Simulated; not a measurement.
**Single-point calculation of In15Ga16MoP32 (charge +1) (part 2 of 3)**

The same run, continued: In15Ga16MoP32 (defect cell, 64 atoms in the cell, total charge +1); DFT PBE, scalar-relativistic, plane waves, PAW, spin-polarised; cutoff 420 eV, 2×1×1 k-mesh, Gaussian smearing of 0.05 eV, collinear spins. The structure derives from a Materials Project entry.

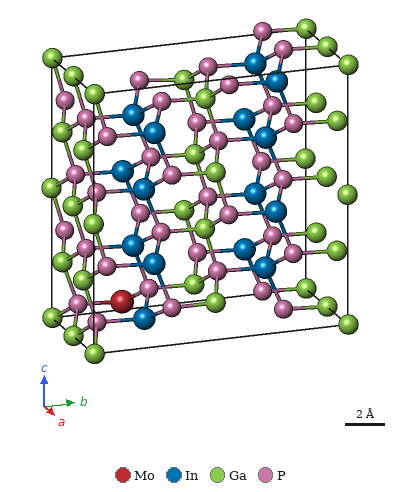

The structure as given in the input (ball-and-stick view of the cell of the calculation, seen slightly off an axis). An atom can appear more than once, as a periodic image.

## Output, continued
```
SCF iter   1: F=—  HF=-173660.794792 eV  |F-HF|=—  |Δ(HF+E_count)|=         —  Δρ=2.11e-2 (↑2.11e-2 ↓2.11e-2)  dr2=3.92e1  dr2_m=6.00e-2  M=0.893 μB ∫|m|=0.985 μB  β_m=0.30  ethr=3.10e-3  ⟨swp⟩=7.2  Hψ=5752  notcnv=0
Mixer restart at iter 1: flushing history
preconditioner: auto → Kerker (q_TF=auto, 2.323 Å⁻¹)  [metal: Δε(μ)=0.037 eV  Ē_g=12.878 eV  σ=0.050 eV  W_gap=0.39  n_scr=304 (ndim 8)  ℏωp=22.8 eV  f_vac=0.000  D(μ)=12.49/eV (n_scr^D=48)]
spin=Collinear: Kerker preconditioning applied to the charge; magnetization (m = ρ↑ − ρ↓) channel mixes plain (no charge-response kernel on spin).
SCF iter   2: F=—  HF=-173658.395523 eV  |F-HF|=—  |Δ(HF+E_count)|=    2.40e0  Δρ=1.59e-2 (↑1.58e-2 ↓1.59e-2)  dr2=2.06e1  dr2_m=4.27e-2  M=0.993 μB ∫|m|=1.110 μB  β_m=0.65  ethr=3.10e-3  ⟨swp⟩=2.0  Hψ=1651  notcnv=0  defer=225
preconditioner: auto → Resta (q_TF=auto, 2.323 Å⁻¹)  ε∞=4.1  [insulator: Δε(μ)=0.135 eV  Ē_g=13.017 eV  σ=0.050 eV  W_gap=0.94  n_scr=304 (ndim 8)  ℏωp=22.8 eV  f_vac=0.000  D(μ)=2.11/eV (n_scr^D=4)  ε∞_Penn≈4.1]
spin=Collinear: Resta preconditioning applied to the charge; magnetization (m = ρ↑ − ρ↓) channel mixes plain (no charge-response kernel on spin).
SCF iter   3: F=—  HF=-173657.408761 eV  |F-HF|=—  |Δ(HF+E_count)|=   9.87e-1  Δρ=3.21e-3 (↑3.21e-3 ↓3.19e-3)  dr2=8.93e-1  dr2_m=5.15e-4  M=1.009 μB ∫|m|=1.230 μB  β_m=0.67  ethr=3.10e-3  ⟨swp⟩=3.0  Hψ=1909  notcnv=0  defer=234
SCF iter   4: F=—  HF=-173657.355485 eV  |F-HF|=—  |Δ(HF+E_count)|=   5.33e-2  Δρ=1.37e-3 (↑1.37e-3 ↓1.36e-3)  dr2=1.61e-1  dr2_m=1.85e-4  M=1.014 μB ∫|m|=1.241 μB  β_m=0.67  ethr=1.55e-4  ⟨swp⟩=3.0  Hψ=2819  notcnv=0  defer=234
SCF iter   5: F=—  HF=-173657.411755 eV  |F-HF|=—  |Δ(HF+E_count)|=   5.63e-2  Δρ=6.07e-4 (↑6.03e-4 ↓6.07e-4)  dr2=2.89e-2  dr2_m=5.11e-5  M=1.012 μB ∫|m|=1.237 μB  β_m=0.77  ethr=2.79e-5  ⟨swp⟩=2.0  Hψ=2574  notcnv=0  defer=234
SCF iter   6: F=—  HF=-173657.444814 eV  |F-HF|=—  |Δ(HF+E_count)|=   3.31e-2  Δρ=2.82e-4 (↑2.82e-4 ↓2.49e-4)  dr2=7.45e-3  dr2_m=2.64e-5  M=1.010 μB ∫|m|=1.234 μB  β_m=0.74  ethr=5.02e-6  ⟨swp⟩=2.2  Hψ=2585  notcnv=0  defer=234
SCF iter   7: F=—  HF=-173657.448580 eV  |F-HF|=—  |Δ(HF+E_count)|=   3.77e-3  Δρ=8.48e-5 (↑8.03e-5 ↓8.48e-5)  dr2=5.59e-4  dr2_m=1.63e-6  M=1.011 μB ∫|m|=1.233 μB  β_m=0.81  ethr=1.29e-6  ⟨swp⟩=2.2  Hψ=2568  notcnv=0  defer=234
SCF iter   8: F=—  HF=-173657.449434 eV  |F-HF|=—  |Δ(HF+E_count)|=   8.54e-4  Δρ=2.75e-5 (↑2.75e-5 ↓2.65e-5)  dr2=9.02e-5  dr2_m=1.10e-7  M=1.011 μB ∫|m|=1.233 μB  β_m=0.88  ethr=9.71e-8  ⟨swp⟩=3.0  Hψ=2722  notcnv=0  defer=234
SCF iter   9: F=—  HF=-173657.449509 eV  |F-HF|=—  |Δ(HF+E_count)|=   7.43e-5  Δρ=9.62e-6 (↑9.62e-6 ↓9.44e-6)  dr2=1.26e-5  dr2_m=7.26e-8  M=1.011 μB ∫|m|=1.232 μB  β_m=0.86  ethr=1.57e-8  ⟨swp⟩=2.2  Hψ=2579  notcnv=0  defer=234
SCF iter  10: F=—  HF=-173657.449513 eV  |F-HF|=—  |Δ(HF+E_count)|=   3.90e-6  Δρ=3.93e-6 (↑3.93e-6 ↓3.56e-6)  dr2=1.35e-6  dr2_m=9.08e-9  M=1.011 μB ∫|m|=1.232 μB  β_m=0.82  ethr=2.20e-9  ⟨swp⟩=3.0  Hψ=2569  notcnv=0  defer=234
SCF iter  11: F=—  HF=-173657.449513 eV  |F-HF|=—  |Δ(HF+E_count)|=   8.61e-7  Δρ=1.54e-6 (↑1.54e-6 ↓1.48e-6)  dr2=2.48e-7  dr2_m=1.08e-9  M=1.011 μB ∫|m|=1.232 μB  β_m=0.81  ethr=2.34e-10  ⟨swp⟩=2.0  Hψ=2565  notcnv=0  defer=234
SCF iter  12: F=—  HF=-173657.449514 eV  |F-HF|=—  |Δ(HF+E_count)|=   1.59e-7  Δρ=8.27e-7 (↑8.27e-7 ↓8.19e-7)  dr2=7.12e-8  dr2_m=2.75e-10  M=1.011 μB ∫|m|=1.232 μB  β_m=0.79  ethr=4.30e-11  ⟨swp⟩=2.5  Hψ=2550  notcnv=0  defer=234
SCF iter  13: F=-173657.449514 eV  HF=-173657.449514 eV  |F-HF|=3.14e-9  |Δ(HF+E_count)|=   3.86e-8  Δρ=2.69e-7 (↑2.69e-7 ↓2.69e-7)  dr2=8.53e-9  dr2_m=3.85e-11  M=1.011 μB ∫|m|=1.232 μB  ethr=1.24e-11  ⟨swp⟩=13.0  Hψ=8454  notcnv=0
SCF 1 converged in 13 iterations: F = -173657.449514 eV  dr2 = 8.53e-9
  greatest PAW one-centre occupation: 0.999 electrons in one spin orbital (limit 2), on the Mo atom at site 0 (counted from 0), in its partial waves of l = 0
SCF converged after 13 iterations
Magnetization: 1.0106 μB (288.5053 up, 287.4947 down)
Absolute magnetization: 1.2341 μB (∫|ρ↑−ρ↓|, with the PAW one-centre terms)
Spin contamination: 0.0093 ħ² per cell (⟨S²⟩ above its minimum at these occupations)
Per-site moments (μB) at R_I (Å): [(0.4875221251786494, 0.9656049865954862), (-0.0023400144381932123, 1.0459365749351066), (0.007307084153368186, 1.0420167028885594), (0.0005259334188345482, 1.042014901280007), (0.007119566794188066, 1.0423034155714594), (-0.0001768581679681361, 1.0408658344115733), (0.00184807661434585, 1.0485550228875113), (3.2132581382092333e-5, 1.0413835599719334), (0.00015911503954133514, 1.0427892688120322), (-0.00011875548340203574, 1.0423874536408706), (0.008735623175821312, 1.042584489509539), (-0.00010513287877231954, 1.0426669400665303), (0.008004544904252314, 1.0430766302728005), (1.2361384482118844e-5, 1.0412153405823448), (0.0004879236597286827, 1.040596713202181), (0.0012704890618494115, 1.0406864985250293), (0.0074974749721260035, 0.983459303692556), (0.007749837351646228, 0.9848278043424341), (-0.00028815042862883125, 0.9839105923294377), (0.006662829092269066, 1.0025850101325504), (-0.00010497378382313431, 0.9824791939328641), (0.006886616685579707, 1.0048405845338355), (0.00013214486358774943, 0.9794799006428428), (-1.4181389906949633e-5, 0.9831753848778543), (0.00012485747701395075, 0.982072739145826), (-7.8999094505812e-5, 0.9812401076955953), (1.1384214797459768e-5, 0.9806481132574232), (0.0001445549726045518, 0.9818480922787661), (4.539819839206294e-5, 0.9805595356580626), (0.00013244639965329428, 0.9820969204119064), (-0.00036959297578459583, 1.006283167243077), (-0.00015316187275860992, 0.981092224271955), (0.002141540600318966, 0.983459303692556), (0.004056079586229611, 0.9848278043424341), (-0.0012245426426911272, 0.9839105923294377), (-0.004043358473016778, 0.9695424018871681), (0.00045019193804004463, 0.9824791939328641), (-0.004937108292611542, 0.9697346257546112), (0.0006335417611672261, 0.9794799006428428), (0.01287270416022917, 0.9831753848778543), (-0.00016273745519799227, 0.982072739145826), (0.0009956102379953767, 0.9812401076955953), (0.00017712144794115772, 0.9806481132574232), (0.004372600762146308, 0.9818480922787661), (0.00026678324791125157, 0.9805595356580626), (0.00426983619319796, 0.9820969204119064), (0.005395531565635817, 0.9656049865954862), (0.013812061909726111, 0.981092224271955), (-0.004799163303964211, 0.9934219247994758), (0.0032971365218790057, 1.0073101433406055), (0.0014506024760453002, 1.0093913272177952), (0.002847191097571089, 1.0103575068476938), (0.0011029934604808813, 1.0109118312505498), (0.00021860059439542654, 1.0071321233259571), (-0.00031558011244613567, 1.0089335814104146), (-0.00031693380998864016, 1.0103665704977203), (-0.0001451848733655333, 1.009541260769824), (-0.0009911840318062065, 1.0111317662001382), (0.0006951320951044635, 1.008202005853376), (-0.0013793766001900716, 1.0120834523158453), (0.00026469569995908886, 1.0091056126569706), (0.0004363500147199598, 1.0079200893818716), (0.0028689903661369303, 1.007261589391009), (0.006468318273587356, 1.0071449255788905)]
Free energy (F): -173657.449514 eV
Harris-Foulkes:  -173657.449514 eV  (|F-HF|=3.14e-9)
Internal energy: -173657.448519 eV  (E = F + TS)
E sigma→0 (E₀):  -173657.449016 eV
Entropy (-TS):   -0.000995 eV (-0.016 meV/atom)
Fermi energy:    6.843233 eV
--- Per-component energies (eV) ---
  E_band       = -2175.019402
  E_kinetic    = 8139.812410
  E_local      = -58797.064694  (includes V_loc(G=0)·N_el)
  E_nonlocal   = 13540.209529
  E_hartree    = 25525.698032
  E_xc         = -6451.785747
  E_vxc        = -4546.494310  (∫ρ·V_xc dr)
  E_paw        = -115593.738965  (= ΣΔE_a)
  E_vpaw       = -11562.878755  (= ΣTr[D̂ρ^β])
  E_aug_tail   = -0.001265  (compensation charges beyond the density's cutoff)
  E_ewald      = -40020.577819
  E_smearing   = -0.000995  (= −TS)
  E_closure    = -0.000000  (closes the sum)
  E_deformation_potential = 12.755507  (in the stress; not in F)
  Σ components = -173657.449514   (vs F -173657.449514, Δ=0.00e0)
--- Forces (eV/Å), atoms counted from 1 ---
  atom   1  Mo    -0.03479419    -0.14688425    -0.09170973
  atom   2  In    -0.01165025    -0.16057194     0.14139912
  atom   3  In     0.00420429     0.10609359     0.03967864
  atom   4  In     0.00481418    -0.00563197    -0.07680457
  atom   5  In    -0.00980190     0.11548232     0.04736950
  atom   6  In    -0.00577540    -0.00162427    -0.08512644
  atom   7  In    -0.00011321     0.02380467     0.03025943
  atom   8  In    -0.00061058     0.02169944    -0.04376868
  atom   9  In    -0.00273596     0.01365546     0.03415518
  atom  10  In     0.00459820     0.03977472    -0.04950693
  atom  11  In    -0.08520499    -0.06936822     0.04094886
  atom  12  In     0.00035016     0.01297196    -0.06506391
  atom  13  In     0.08741623    -0.06241483     0.04452256
  atom  14  In    -0.00211185    -0.00265649    -0.03913795
  atom  15  In    -0.00974666    -0.02721411    -0.07908991
  atom  16  In     0.01461194    -0.02972493    -0.08372422
  atom  17  Ga    -0.08595633    -0.08961361     0.08524239
  atom  18  Ga     0.07867326    -0.08098309     0.06930613
  atom  19  Ga     0.00413798     0.13438768     0.05729952
  atom  20  Ga    -0.00662420    -0.04309233    -0.06323082
  atom  21  Ga    -0.00394292     0.01298193     0.05250167
  atom  22  Ga     0.00343809    -0.04622101    -0.07588460
  atom  23  Ga    -0.00750406     0.03744428     0.06474373
  atom  24  Ga     0.00450453     0.04725334     0.06046218
  atom  25  Ga     0.00774153     0.04017609     0.05391966
  atom  26  Ga    -0.00552086     0.03554123     0.04806310
  atom  27  Ga     0.00033610    -0.00702639     0.05718853
  atom  28  Ga    -0.02351066     0.00464187     0.05664100
  atom  29  Ga    -0.00145258    -0.01148666     0.04830898
  atom  30  Ga     0.02333987     0.01225797     0.05825447
  atom  31  Ga     0.00308018    -0.00924959    -0.14844110
  atom  32  Ga    -0.00301446    -0.04007091     0.03937107
  atom  33  P      0.02462391     0.01435357     0.01193527
  atom  34  P     -0.03535838     0.02176834     0.03145909
  atom  35  P     -0.00879963    -0.05839573     0.03409563
  atom  36  P     -0.21386639     0.05202653    -0.04108429
  atom  37  P      0.00099356    -0.00382443     0.02369866
  atom  38  P      0.26369324     0.03775920    -0.01848247
  atom  39  P     -0.00068742    -0.01249146    -0.00426767
  atom  40  P      0.00325190    -0.04810671    -0.03466199
  atom  41  P     -0.00098105    -0.01576208     0.00569753
  atom  42  P      0.00382456    -0.06469094    -0.02893293
  atom  43  P      0.00527308     0.01149700     0.00413498
  atom  44  P      0.00858012     0.02265924    -0.03487590
  atom  45  P     -0.00179943     0.01016755     0.01260425
  atom  46  P     -0.00878682     0.02449272    -0.03601220
  atom  47  P      0.00628645     0.19570835     0.07196624
  atom  48  P     -0.00021187     0.02840396    -0.02530189
  atom  49  P      0.00741162    -0.01038887    -0.15960160
  atom  50  P      0.00479058     0.02231246    -0.04110636
  atom  51  P      0.00308621    -0.04982111    -0.02923467
  atom  52  P     -0.00099320    -0.01758248     0.02224584
  atom  53  P     -0.00716210    -0.04450686    -0.03465704
  atom  54  P      0.00488179    -0.01023203     0.04354284
  atom  55  P      0.00210016    -0.01512340    -0.02062740
  atom  56  P      0.00426455    -0.02280866    -0.00466668
  atom  57  P     -0.00181697    -0.00108058    -0.02046654
  atom  58  P     -0.00701827    -0.02674865    -0.00953245
  atom  59  P      0.02448704     0.03251454    -0.02617001
  atom  60  P      0.00117023     0.03210197     0.02846187
  atom  61  P     -0.02390703     0.03025145    -0.03003792
  atom  62  P     -0.00128973     0.01014690    -0.00615025
  atom  63  P     -0.01236737     0.01253219     0.04652274
  atom  64  P      0.01515168     0.01853568     0.04138384
  max |Σ_I F_I| component: 2.54e-5 eV/Å
--- Band table (eV) ---
  k-point 0 ↑: bands = ["-54.2956", "-28.5220", "-28.4875", "-28.3692", "-8.1156", "-8.1090", "-8.1043", "-8.0956", "-8.0858", "-8.0756", ... 143 levels left out ..., "-7.2801", "-7.2748", "-7.2548", "-7.2476", "-7.2422", "-7.2390", "-5.0934", "-4.5722", "-4.4967", "-4.4780", "-4.2317", "-4.0466", "-4.0401", "-3.6923", "-3.6543", "-3.5414", "-3.4794", "-3.4089", "-3.3768", "-3.3594", "-3.3211", "-3.2896", "-3.2838", "-3.2749", "-3.2681", "-3.2005", "-3.0162", "-2.9609", "-2.9185",
      "-2.8867", "-2.8493", "-2.8246", "-2.7978", "-2.7261", "-2.7182", "-2.6210", "-2.5919", "-2.5885", "0.3067", "0.4573", "0.4758", "0.5218", "0.5292", "0.5968", "0.6252", "0.6516", "0.6937", "0.7049", "0.7236", "0.7903", "0.8137", "0.9343", "1.0806", "1.1701", "1.1745", "1.2555", "1.3789", "1.4139", "1.6286", "1.6719", "1.7783", "1.8570", "2.1121", "2.5045", "2.6932", "2.9471", "3.0488", "3.1406", "3.2014",
      "3.3459", "3.3785", "3.4367", "3.4667", "3.5003", "3.6262", "3.6413", "3.7240", "3.7985", "3.8138", "3.8352", "3.8494", "3.8650", "3.8750", "3.9113", "3.9625", "4.0027", "4.0216", "4.0477", "4.1057", "4.1461", "4.1992", "4.2433", "4.2920", "4.3606", "4.3725", "4.4016", "4.4184", "4.5080", "4.5671", "4.6218", "4.6419", "4.7060", "4.7422", "4.7985", "4.8271", "4.8615", "4.8830", "4.9038", "4.9538",
      "4.9690", "4.9795", "5.0425", "5.2083", "5.2379", "5.2857", "5.3750", "5.4631", "5.4835", "5.4870", "5.5169", "5.5738", "5.6281", "5.6710", "5.7165", "5.7286", "5.8074", "5.8749", "5.9799", "5.9937", "5.9954", "6.1634", "6.3606", "6.5722", "6.6037", "6.6186", "6.6959", "7.1505", "7.6045", "7.8215", "7.9758", "8.0524", "8.2548", "8.3698", "8.4490", "8.4613", "8.4946", "8.5201", "8.5748", "8.6182",
      "8.6721", "8.7039", "8.7758", "8.8110", "8.8499", "9.0632", "9.1075", "9.1414", "9.1594", "9.1890", "9.2879", "9.3027", "9.3601", "9.4645", "9.4927", "9.5098", "9.5345", "9.5653", "9.5924", "9.6413", "9.6464", "9.7065", "9.7760", "9.7882", "9.8810", "9.9964", "10.3847", "10.4754", "10.5321", "10.5403", "10.6180", "10.7173", "10.7506", "10.8109", "10.8712", "10.9199", "10.9474", "10.9752", "10.9888", "11.0227",
      "11.1042", "11.1139", "11.1533", "11.1972", "11.2185", "11.2526", "11.2986", "11.3388", "11.3888", "11.4228", "11.4253"]
```

Run time: the run behind this (64 atoms in its input) took 4.6 min (wall time) on 8 threads of AMD EPYC 7R43 (Zen 3), with a peak memory of 8.5 GiB. The command was `dft run input.yaml --threads 8 --pin off --max-ram 16384MiB --backend cpu --events-out ev --progress --plain --runs-dir out`. The host was shared with other jobs. The program was a development build.
